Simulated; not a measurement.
# NaYbSe2 (NaFeO2 type): electronic structure

What is the electronic structure of NaYbSe2 (NaFeO2 type) at the cell found before?

Method: DFT PBE, scalar-relativistic, plane waves, PAW.

3 further runs of the same task are left out: 3 that didn't finish. Runs told in other sessions of the task aren't counted.

**The experiment to reproduce.**

Synchrotron X-ray diffraction on powder from solid-state reaction, with Rietveld refinement, gives a = 4.0536 ± 0.0008 Å and c = 20.7462 ± 0.0004 Å on hexagonal axes, with a cell volume of 295.23 ± 0.06 Å³ [1]. Under compression, one diffraction study finds a transition from R-3m to P-3m1 at about 11 GPa [1]. Another sees only a slight kink in c and in the volume near 12 GPa, which it attributes to a collapse along c with no change of symmetry [8].

Inelastic neutron scattering on powder at 5 K places the three excited crystal-field doublets of Yb³⁺ at 15.79, 24.33 and 30.53 meV above the ground doublet [3]. Raman scattering on a flux-grown crystal at 3.3 K puts them at 117.2, 197.8 and 247.0 cm⁻¹ [4]. The upper two agree with the neutron levels to within about 0.3 meV, while the first is about 1 meV lower. An E₂g phonon lies within 10 cm⁻¹ of this first level [4], and coupling between crystal-field excitations and phonons is reported [3], so the level may not be a purely electronic energy.

Another Raman measurement finds bands at 217 and 277 cm⁻¹ and identifies them with the second and third neutron levels [3]. Converted to meV, however, they lie some 3 and 4 meV too high, and the assignment or the printed wavenumbers are doubtful. The electron spin resonance line width, read as an Orbach process, gives a first splitting of about 160 ± 30 K [2], which is consistent with the neutron value.

Magnetic susceptibility of flux-grown crystals gives effective moments of 4.5 μB from a Curie-Weiss fit above 70 K [2] and 4.54 μB from one above 100 K with the field perpendicular to c [5]. Both match the free Yb³⁺ ion.

For the pseudospin-1/2 ground doublet, a low-temperature Curie-Weiss analysis yields nearest-neighbour couplings J⊥/kB ≈ 4.7 K and Jz/kB ≈ 2.33 K [2]. A mean-field fit between 15 and 24 K gives J₊₋ = 3.27 K and Jzz = −0.95 K [6]. With its Hamiltonian written as J₊₋(S⁺S⁻ + S⁻S⁺), the in-plane coupling corresponds to J⊥ of about 6.5 K; the out-of-plane couplings differ in sign.

Neutron spectra of coaligned crystals at 4.7 T, fitted by nonlinear spin-wave theory with the saturation field as a constraint, give J₁ = 0.551 ± 0.01 meV (about 6.4 K) and J₂/J₁ = 0.071 ± 0.015 [7].

²³Na nuclear magnetic resonance gives a hyperfine coupling of −0.095 T/μB between 98 and 268 K; its magnitude is several times larger below that range [5].

Optical absorption gives a charge gap of roughly 1.9 eV, quoted from earlier work [1].

Resistance measurements in a diamond anvil cell show a drop at about 5.8 K under 18.8 GPa, interpreted as superconductivity although zero resistance was not reached [8]. This is doubtful as a property of the R-3m phase, since another study places the change to P-3m1 at lower pressure and metallisation only near 59 GPa [1].

Sources

[1] "Mott Transition and Superconductivity in Quantum Spin Liquid Candidate NaYbSe$_2$" (2020, arXiv:2003.09859)
[2] "Anisotropic field-induced ordering in the triangular-lattice quantum spin liquid NaYbSe$_2$" (2019, arXiv:1911.12712)
[3] "Crystalline Electric-Field Excitations in Quantum Spin Liquids Candidate $NaYbSe_{2}$" (2020, arXiv:2002.04772)
[4] "Phonon Chirality Induced by Vibronic-Orbital Coupling" (2022, arXiv:2203.13361)
[5] "Fluctuating magnetic droplets immersed in a sea of quantum spin liquid" (2021, arXiv:2112.06523)
[6] "Effective Magnetic Hamiltonian at Finite Temperatures for Rare Earth Chalcogenides" (2020, arXiv:2011.06274)
[7] "Non-linear magnons and exchange Hamiltonians of delafossite proximate quantum spin liquids" (2022, arXiv:2207.14785)
[8] "Pressure induced metallization and possible unconventional superconductivity in spin liquid $NaYbSe_{2}$" (2020, arXiv:2003.11479)

Compared below:

“Mott Transition and Superconductivity in Quantum Spin Liquid Candidate NaYbSe2”, 2020, arxiv:2003.09859 reports, for a powder of NaYbSe2: lattice constant a 4.0536 ± 0.0008 Å; lattice constant c 20.7462 ± 0.0004 Å.

How close the calculation comes is told below.

### Step 1. Starting point

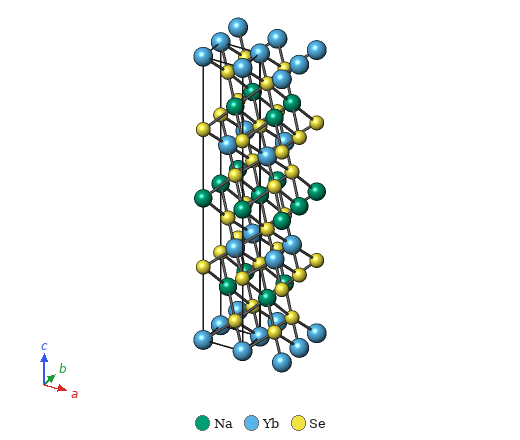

Start, viewed slightly off an axis; sodium teal, ytterbium blue, selenium yellow. 2×2×1 cells are drawn. Atoms on the faces are drawn again on the opposite ones. The cell drawn here is the conventional one.

Structure file:

```
CELL_PARAMETERS angstrom
2.06709 1.19344 6.95737
-2.06709 1.19344 6.95737
0.00000 -2.38687 6.95737
ATOMIC_POSITIONS crystal
Na 0.50000 0.50000 0.50000
Yb 0.00000 0.00000 0.00000
Se 0.25718 0.25718 0.25718
Se 0.74282 0.74282 0.74282
```

The moments start at Yb 0.42 μB.

### Step 2. Bands and density of states at the final cell

Contents of input.yaml:

```yaml
crystal:
  lattice:
    - [2.0670921197, 1.1934361917, 6.9573681628]
    - [-2.0670921197, 1.1934361917, 6.9573681628]
    - [0.0, -2.3868723835, 6.9573681628]
  atoms:
    - { symbol: Na, position: [0.5, 0.5, 0.5] }
    - { symbol: Yb, position: [0.0, 0.0, 0.0], spin: 0.42 }
    - { symbol: Se, position: [0.2571797331, 0.2571797331, 0.2571797331] }
    - { symbol: Se, position: [0.7428202669, 0.7428202669, 0.7428202669] }
basis:
  ecutwfc: 420
  ecutrho_ratio: 4
kpoints:
  mp_grid: { grid: [10, 10, 10] }
  band_path:
    path:
      - [[0.0, 0.0, 0.0], [0.5, 0.5, 0.5], [0.81371703, 0.18628297, 0.5]]
      - [[0.5, -0.18628297, 0.18628297], [0.5, 0.0, 0.0], [0.0, 0.0, 0.0], [0.34314149, -0.34314149, 0.0]]
      - [[0.65685851, 0.0, 0.34314149], [0.5, 0.0, 0.5], [0.0, 0.0, 0.0]]
    npoints: 14
hamiltonian:
  xc: pbe
scf:
  occupations: { method: gaussian, width: 0.05 }
  lower_state_search: "off"
  n_extra_bands: 19
output:
  forces: true
  stress: true
  eigenvalues: true
  populations: true
  hubbard: { sites: [{ species: Yb, l: f }] }
  dos: { projected: true, de: 0.02, nscf_kmesh: { grid: [15, 15, 15] } }
  bader: true
  write_density: true
  write_potential: true
  elf: true
  volumetric_format: npy
magnetization:
  spin_polarized: true
checkpoint:
  read: start.run
  write: ck
  compress: false
  write_wavefunctions: false
  write_every: 100000
```

It reads its starting density from start.run, saved by an earlier run on this cell.

Command:

```bash
$ dft run input.yaml --threads 4 --pin off --max-ram 7168MiB --backend cpu --events-out ev --progress --plain --runs-dir out
```

Output:

```text
Warning: checkpoint.read: spin seed differs: saved 7600948852c8…, current 20006872fe5e…; the loaded state replaces the seed-built initial guess (but the starting_ns of a DFT+U solve that opens without the state's occupation matrices), so the run may converge into the producing seed's basin, or, where the symmetry group that follows from this deck's starting moments and starting_ns does not hold the saved magnetisation, lose that magnetisation at its first build. Where atoms have moved since the state was saved, this difference can also decide whether moments are moved with them. A self-consistent run of this deck without the state starts from its starting moments and, under a DFT+U term, its starting_ns
Warning: checkpoint.read: basis.fft_grid_basis: the saved state records [[1, 0, -1], [0, 1, -1], [0, 0, 1]]; without it this run's FFT boxes would lie on [[1, -1, 0], [0, 1, 0], [0, -1, 1]]; this run lays them on the saved basis, on which the saved density and orbitals are stored
Warning: RAYON_NUM_THREADS=4 ignored (pool sized by the plan → 4); use --threads N
Yb: projections on atomic orbitals take those of the free atom [Kr 4d10] 4f14 5s2 5p6 5d0 6s2, of charge +0.00 (hamiltonian.pseudopotentials.projection_atoms); the dataset's partial waves leave at most 1.5e-4 of an orbital's norm unspanned inside its sphere
scf.n_extra_bands = 19 over 33 filled bands (N_el = 65.0): the run solves 52 bands
Engine: dft, x86_64-unknown-linux-gnu
Pseudopotentials: kind: paw
Pseudopotential: Na, paw, valence charge 9, recommended cutoff 420 eV (normal), Na.paw
Pseudopotential: Yb, paw, valence charge 24, recommended cutoff 420 eV (normal), Yb.paw
Pseudopotential: Se, paw, valence charge 16, recommended cutoff 420 eV (normal), Se.paw
Functional definition: PBE
  parameter kappa = 0.804
  parameter beta = 0.06672455060314922
  exchange = pbe_x(kappa = kappa, mu = beta*pi^2/3)
  correlation = pbe_c(beta = beta)
Crystal: 4 atoms, lattice volume = 102.981 Å³
Basis set: ecut = 420 eV, 1985 PW (Γ), FFT grids on a1−a3, a2−a3, a3, exchange–correlation on 60×60×100 points (8 copies of the dense FFT grid, shifted against one another)
Bands: 52, of which v1, the nominal top of the filled ones, is band 33 counted from 1 (32 counted from 0)
Symmetry: 12 space group operations
Space group: R-3m (ITA 166), of the structure as read, at distance tolerance 4.7e-5 Å
Magnetic group: BNS 166.97 (UNI 1327), of the structure as read, at distance tolerance 4.7e-5 Å
k-points: 116 of 1000
Non-local potential: Na, projectors of the file, l = 0: 3, l = 1: 2, l = 2: 1
Non-local potential: Yb, projectors of the file, l = 0: 3, l = 1: 2, l = 2: 2, l = 3: 3
Non-local potential: Se, projectors of the file, l = 0: 2, l = 1: 2, l = 2: 3, l = 3: 1
PAW form: soft (Blöchl's): semilocal exchange-correlation on the pseudo side does not see the compensation charge
PAW one-centre angular grid: Na, 110 points (default); XC on 64 Gauss nodes
PAW one-centre angular grid: Yb, 590 points (default); XC on 64 Gauss nodes
PAW one-centre angular grid: Se, 590 points (default); XC on 64 Gauss nodes
Initial density: read from a saved state, or passed on in memory by an earlier SCF of this step, an earlier step, the calling program or the single point that the run made first
Stability of the state it starts from, as read at its close in the collinear treatment: not read negative (Ritz values of 1 − χ₀K, real part plus size of imaginary part, from 0.80 to 1.2, by its mixing steps under the symmetry group of the SCF that read it); its run was given moments
Starting moments: Σ|m| = 0.42 μB on 1 of 4 sites; this step starts from the density that it was given
Initial wavefunctions: pseudopotential atomic-orbital guess
Functional: x = pbe(κ = 0.804, μ = 0.2195149727645171), c = pbe(β = 0.06672455060314922)
iter 1 solved again at ethr=1.46e-8 eV; its pass at ethr=3.10e-3 eV (dr2=9.47e-6 eV) is discarded
SCF iter   1: F=—  HF=-26225.411579 eV  |F-HF|=—  |Δ(HF+E_count)|=         —  Δρ=4.65e-7 (↑4.65e-7 ↓3.42e-7)  dr2=4.40e-10  dr2_m=6.42e-12  M=0.522 μB ∫|m|=0.533 μB  β_m=0.30  ethr=1.46e-8  ⟨swp⟩=5.0  Hψ=100840  notcnv=0  defer=2
eigensolver tolerance schedule: the retry pair's looser diagonalisation over-reported the residual by 21505.76 of it (diagonalisation noise at 0.11 of the residual, at the tolerance the schedule requests for it); recorded, not acted on — ethr = c·dr2/N_el stays at c = 1.0e-1
preconditioner: auto → Kerker (q_TF=auto, 2.527 Å⁻¹)  [metal: Δε(μ)=0.004 eV  Ē_g=17.616 eV  σ=0.050 eV  W_gap=0.05  n_scr=28 (ndim 8)  ℏωp=23.4 eV  f_vac=0.093  D(μ)=6.02/eV (n_scr^D=60)]
spin=Collinear: Kerker preconditioning applied to the charge; magnetization (m = ρ↑ − ρ↓) channel mixes plain (no charge-response kernel on spin).
iter 2 did not close the SCF: its close was put off for a magnetic moment that had not settled (scf_convergence_deferred on its scf_iter line)
SCF iter   2: F=-26225.411580 eV  HF=-26225.411580 eV  |F-HF|=1.67e-8  |Δ(HF+E_count)|=   6.19e-7  Δρ=3.25e-6 (↑3.18e-7 ↓3.25e-6)  dr2=1.15e-8  dr2_m=2.46e-9  M=0.522 μB ∫|m|=0.533 μB  β_m=0.30  ethr=1.00e-12  ⟨swp⟩=14.3  Hψ=88742  notcnv=0
SCF iter   3: F=-26225.411580 eV  HF=-26225.411580 eV  |F-HF|=5.64e-10  |Δ(HF+E_count)|=  7.82e-10  Δρ=5.29e-7 (↑8.57e-8 ↓5.29e-7)  dr2=3.25e-10  dr2_m=5.30e-11  M=0.522 μB ∫|m|=0.533 μB  ethr=1.00e-12  ⟨swp⟩=5.9  Hψ=58855  notcnv=0
SCF 1 converged in 3 iterations: F = -26225.411580 eV  dr2 = 3.25e-10
NSCF: frozen V_eff on 101 k-points
NSCF: frozen V_eff on 344 k-points
SCF converged after 3 iterations
Magnetization: 0.5217 μB (32.7608 up, 32.2392 down)
Absolute magnetization: 0.5282 μB (∫|ρ↑−ρ↓|, with the PAW one-centre terms)
Spin contamination: 0.0079 ħ² per cell (⟨S²⟩ above its minimum at these occupations)
Per-site moments (μB) at R_I (Å): [(0.0029275808669323275, 1.2556698889389593), (0.379892784068549, 1.1829206339957874), (0.049247749395625526, 1.1829206339957874), (0.049247749395625415, 1.1829206339957874)]
Free energy (F): -26225.411580 eV
Harris-Foulkes:  -26225.411580 eV  (|F-HF|=5.64e-10)
Internal energy: -26225.404049 eV  (E = F + TS)
E sigma→0 (E₀):  -26225.407814 eV
Entropy (-TS):   -0.007531 eV (-1.883 meV/atom)
Fermi energy:    7.213765 eV
--- Per-component energies (eV) ---
  E_band       = -1002.942228
  E_kinetic    = 721.235067
  E_local      = -13172.894563  (includes V_loc(G=0)·N_el)
  E_nonlocal   = -548.776175
  E_hartree    = 5958.760367
  E_xc         = -416.294977
  E_vxc        = -457.120522  (∫ρ·V_xc dr)
  E_paw        = -11426.313063  (= ΣΔE_a)
  E_vpaw       = 537.092401  (= ΣTr[D̂ρ^β])
  E_aug_tail   = -0.001201  (compensation charges beyond the density's cutoff)
  E_ewald      = -7341.119504
  E_smearing   = -0.007531  (= −TS)
  E_closure    = 0.000000  (closes the sum)
  Σ components = -26225.411580   (vs F -26225.411580, Δ=0.00e0)
--- Forces (eV/Å), atoms counted from 1 ---
  atom   1  Na     0.00000000     0.00000000     0.00000000
  atom   2  Yb     0.00000000     0.00000000     0.00000000
  atom   3  Se     0.00000000    -0.00000000     0.00316915
  atom   4  Se    -0.00000000     0.00000000    -0.00316915
  max |Σ_I F_I| component: 4.34e-19 eV/Å
--- Stress (GPa, compression-positive) ---
       -0.033678       0.000000       0.000000
        0.000000      -0.033678      -0.000000
        0.000000      -0.000000      -0.025000
  P = ⅓ Tr σ = -0.0308 GPa (-0.308 kbar)
--- Band table (eV; the first three rows and the last of 232) ---
  k-point 0 ↑: bands = ["-43.9360", "-43.7001", "-38.8511", "-38.8511", "-38.8511", "-38.8511", "-38.8467", "-38.8466", "-38.8459", "-38.8459", "-38.8458", "-38.8458", "-16.1189", "-16.0566", "-16.0566", "-15.6171", "-15.6171", "-15.6153", "-4.7711", "-4.0064", "3.8444", "5.9736", "5.9736", "6.1272", "6.3229", "6.3229", "6.6960", "6.6984", "6.6984", "6.7307", "7.4166", "7.5954", "7.5954", "10.3651", "11.4347", "11.4347", "11.5844", "12.1751", "13.5358", "13.5358", "15.6336", "15.6336", "16.2675", "17.3633", "17.9217", "18.4063", "18.4063", "20.4856", "20.4856", "20.5798", "21.8214", "21.8214"]
[... 3 lines left out ...]
--- Löwdin populations: 4 sites ---
  site symbol       q [e]    m [muB]
     0     Na      8.2877     0.0017
     1     Yb     23.8377     0.3546
     2     Se     16.3898     0.0813
     3     Se     16.3898     0.0813
  spilling = 0.001462 (of n_electrons = 65.000000)
--- Bader charges: 4 sites ---
  site symbol  charge [e]  shift [e]    m [muB]
     0     Na      0.8424     0.0000     0.0021
     1     Yb      1.6220     0.0000     0.3802
     2     Se     -1.2322     0.0000     0.0697
     3     Se     -1.2322     0.0000     0.0697
  estimated error of the sums over rays = 3.0e-4 e
--- Occupation matrices: 1 shell (Löwdin-built; ε = 2.00e-2, provisional) ---
  Yb1 f_4F: site group D3d (-3m)
  Yb1 f_4F up     Tr n = 6.9321  λ = 0.975 0.975 0.987 0.999 0.999 0.999 0.999  [7× z3 0.14 (T1u 0.43) Eu(0.57)]
  Yb1 f_4F dn     Tr n = 6.5791  λ = 0.771 0.918 0.918 0.991 0.991 0.993 0.998  [y(3x2-y2) 0.50 (T1u 1.00) A2u(1.00) | 2× z(x2-y2) 0.46 (T1u 0.98) Eu(1.00) | 4× x(x2-3y2) 0.25 (T2u 0.74) Eu(0.50)]
  Tr n, λ and their labels are of the run-group-symmetrised matrices; stabiliser: 12 of 24 elements of G0×{1,Θ} (closed), max defect 9.2e-15 at τ = 4.2e-3
```

It took 22 s on 4 threads of AMD EPYC 9R45 (Zen 5), shared host; peak memory 2.1 GiB.

In short: volume 25.745 Å³/atom, pressure -0.03 GPa, a metal on this mesh, spin moments in the atoms' spheres Yb 0.38 μB.

From the band file, the three levels under and over the Fermi level at the path's corners (eV, zero at the Fermi level):

```csv
point,filled,empty
Γ ↑,-0.52 -0.52 -0.48,0.20 0.38 0.38
T ↑,-0.52 -0.52 -0.48,0.29 0.29 3.70
H2 ↑,-0.45 -0.45 -0.45,4.22 4.62 5.44
H0 ↑,-0.45 -0.45 -0.45,4.22 4.62 5.44
L ↑,-0.46 -0.41 -0.21,3.15 5.60 5.74
S0 ↑,-0.46 -0.45 -0.44,4.22 4.99 5.07
S2 ↑,-0.46 -0.45 -0.44,4.22 4.99 5.07
F ↑,-0.46 -0.32 -0.27,2.69 4.45 4.76
Γ ↓,-0.28 -0.28 -0.21,0.46 0.51 0.51
T ↓,-0.28 -0.22 -0.02,0.43 0.43 3.73
H2 ↓,-0.20 -0.19 -0.15,4.24 4.64 5.46
H0 ↓,-0.20 -0.19 -0.15,4.24 4.64 5.46
L ↓,-0.18 -0.12 -0.04,3.18 5.62 5.76
S0 ↓,-0.21 -0.19 -0.16,4.25 5.01 5.09
S2 ↓,-0.21 -0.19 -0.16,4.25 5.01 5.09
F ↓,-0.19 -0.08 -0.03,2.72 4.47 4.79
```

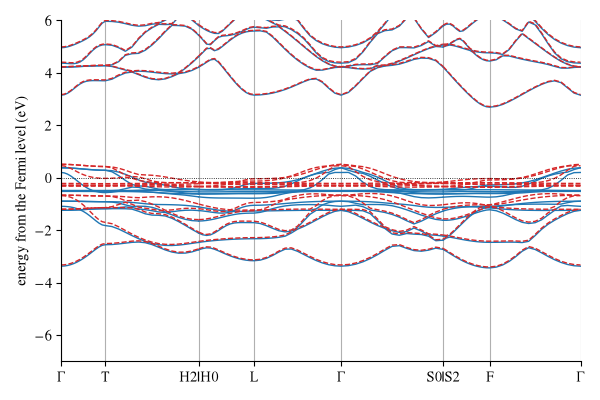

Bands along the path; spin up solid blue, spin down dashed red. Levels are joined in order of energy over 14 intervals a leg, so crossings can look like kinks. Deeper bands lie below the window.

Counts of states by energy window, in eV from the Fermi level:

```csv
from,to,up,down,Yb 4f,Se 4p,Yb 5d
-7,-6,0.00,0.00,0.00,0.00,0.00
-6,-5,0.00,0.00,0.00,0.00,0.00
-5,-4,0.00,0.00,0.00,0.00,0.00
-4,-3,0.26,0.21,0.00,0.30,0.10
-3,-2,1.64,1.64,0.03,2.41,0.43
-2,-1,3.36,2.65,0.72,4.39,0.73
-1,0,7.48,7.55,12.62,2.17,0.16
0,1,0.27,0.94,0.61,0.56,0.02
1,2,0.00,0.00,0.00,0.00,0.00
2,3,0.05,0.04,0.00,0.01,0.06
3,4,0.79,0.78,0.00,0.15,1.06
4,5,1.38,1.36,0.00,0.20,1.61
5,6,1.84,1.82,0.00,0.32,1.84
```

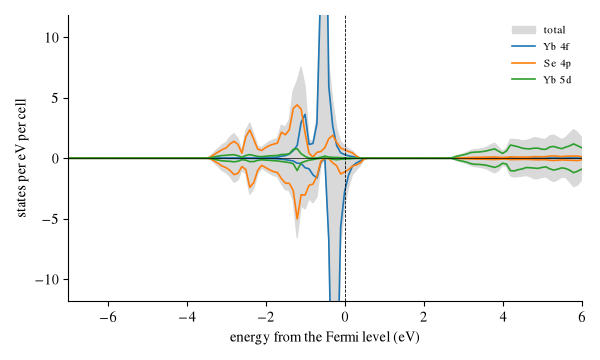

Total and projected density of states, spin up above the axis and spin down below, in bins of 0.1 eV; the range shown is -7 to 6 eV. The tallest peak, 31 states per eV at -0.5 eV, runs off the scale.

The projection uses the shells of the potentials' files: it has no valence p orbitals on Na, Yb, so such weight is missing from the shares.

How the shells are filled (orbitals counted by the eigenvalues of the occupation matrices):

```csv
shell,channel,electrons,over 0.8,0.2 to 0.8,under 0.2
Yb 4f (atom 2),up,6.93,7,0,0
Yb 4f (atom 2),down,6.58,6,1,0
```

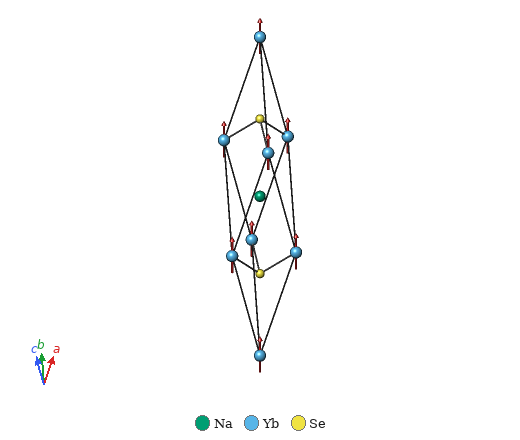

Spin moments on the atoms; the longest arrow is 0.38 μB, and the direction is arbitrary without spin–orbit coupling.

The maps below are laid out on this run's own conventional cell (a, b, c = 4.134, 4.134, 20.872 Å).

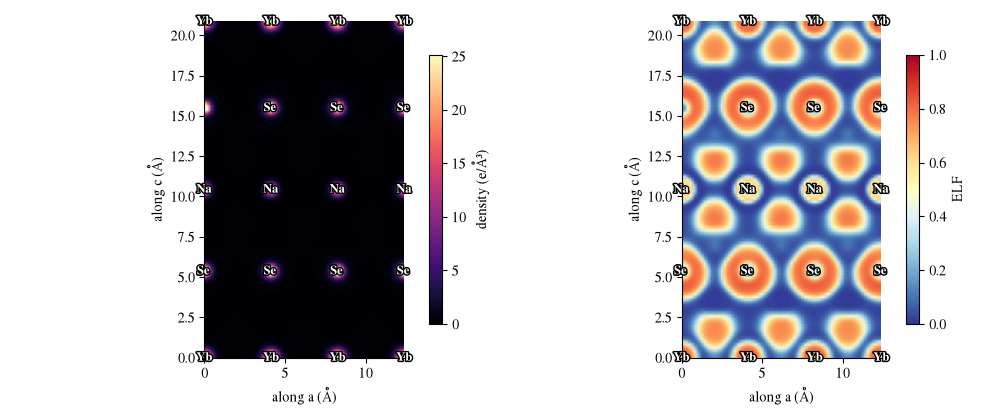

Density (left) and ELF (right) in a lattice plane of the grid's cell (edges 4.13 and 20.87 Å, at 0.000 of the third edge), which holds Na and Yb and Se. Only atoms in the plane are labelled; the density scale stops at 25.13 e/Å³. Both are smooth fields of the valence electrons: close to the nuclei they are not physical.

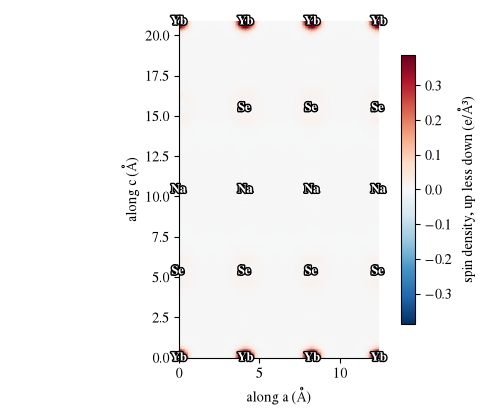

Spin density in a lattice plane of the grid's cell (edges 4.13 and 20.87 Å, at 0.000 of the third edge), which holds Na and Yb and Se.

The highest ELF values outside the cores: 0.82 in the shell around Se, 0.9 Å from Se.

### Step 3. Outcome

| quantity | value |
| --- | --- |
| pressure | -0.03 GPa |
| gap | none (metal) |
| states at the Fermi level | about 11 (mean within 0.5 eV; 5.2 at the level itself) per eV per cell |
| spin moments in spheres | Yb 0.38 μB |
| Bader charges | Na +0.84; Yb +1.62; Se -1.23 e |
| highest ELF outside the cores | 0.82, about 0.9 Å from Se |

**Reading.** Only this one magnetic order is considered here. Bands cross the Fermi level, so it is a metal at this level; the largest share of the states at the Fermi level is Yb 4f (79 % of the projected weight). Yb gives up the most charge, +1.62 e by Bader's partition. Measured lattice constant a of NaYbSe2: 4.0536 Å (powder; “Mott Transition and Superconductivity in Quantum Spin Liquid Candidate NaYbSe2”, 2020, arxiv:2003.09859). This calculation gives 4.134 Å (+2.0 %). The calculation is for 0 K without zero-point motion. A measured lattice constant c of NaYbSe2 is 20.7462 Å (powder; “Mott Transition and Superconductivity in Quantum Spin Liquid Candidate NaYbSe2”, 2020, arxiv:2003.09859); the calculated 20.872 Å misses it by +0.6 %. Another start or magnetic order reached a lower energy, so these numbers don't belong to the lowest state found. No U or exact exchange acts on the open f shell of Yb, so the metal holds for this level alone. Spin–orbit coupling is left out, though the cell holds Yb; it splits the 4f levels.
